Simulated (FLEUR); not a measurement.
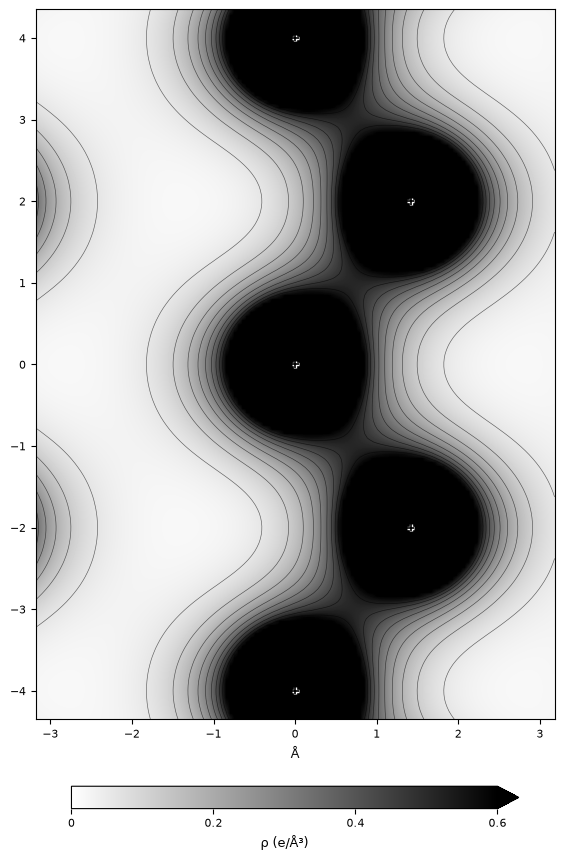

The total electron density on a plane through atoms (crosses mark nuclei in the plane).

Level of theory: Kohn-Sham DFT of a periodic cell, PBE, all-electron (FLEUR MaX-R8.1 (later development tree)).

Candidates:
A. Ge, a = 5.66 Å, b = 5.66 Å, c = 5.66 Å, α = 90.00°, β = 90.00°, γ = 90.00°. Space group Fd-3m.
B. SiOs, a = 2.94 Å, b = 2.94 Å, c = 2.94 Å, α = 90.00°, β = 90.00°, γ = 90.00°. Space group Pm-3m; a structure from a database of computed crystals, not necessarily the ambient phase.
C. CsI, a = 7.81 Å, b = 7.81 Å, c = 7.81 Å, α = 90.00°, β = 90.00°, γ = 90.00°. Space group Fm-3m; a structure from a database of computed crystals, not necessarily the ambient phase.

### Which system is this?

Candidate A: Ge on the (110) plane of the conventional cell, which holds Ge. Ge–Ge (2.45 Å): ρ at the midpoint is about 0.51 e/Å³.

Cost: 3 timed runs behind this (PBE single point; inputs of 2 atoms) took 64 s to 2.2 min of wall time each, on one thread of Arm Neoverse V1. Launch command: `inpgen -f crystal.txt -profile fastHighL; fleur_MPI`. The hosts were shared, so the times are rough.
